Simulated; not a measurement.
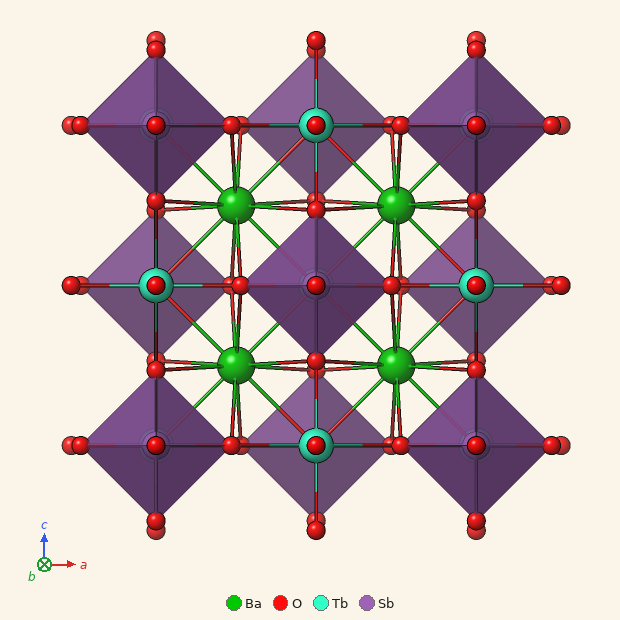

Drawn in the polyhedral manner and seen along the b axis. One conventional unit cell is framed, with atoms on its boundary repeated. Some atoms of the next cells are drawn as well.

Cell dimensions are a = 8.453 Å, b = 8.453 Å, c = 8.453 Å, α = 90.00°, β = 90.00°, γ = 90.00°.

Contacts drawn as bonds: Ba–O up to 3.65 Å, O–Sb up to 2.50 Å, O–Tb up to 2.82 Å (cut-off distances).

The composition is Ba₂TbSbO₆.

> Identify the Bravais lattice.

Face-centred cubic.

> What is the coordination of O?

Each O has four Ba, one Tb and one Sb in a distorted octahedral arrangement (about 3.0 Å to Ba, 2.2 Å to Tb, 2.0 Å to Sb).

> How many neighbours does Sb have, and of what kind?

Six O in an octahedral arrangement at about 2.0 Å.

> How do the bonded atoms link up through the crystal?

The bonds build a three-dimensional framework.

The geometry is that of a structure as deposited in the Crystallography Open Database, without relaxation. It went into a calculation with the program.

At this level of theory the cell isn't at rest (compressed, at 4 GPa), so its distances can differ from those at equilibrium, the more so the softer the solid.

Time and hardware: the run behind this (10 atoms in its input) took 50 s on 2 threads (processor not recorded). The program was a development build.
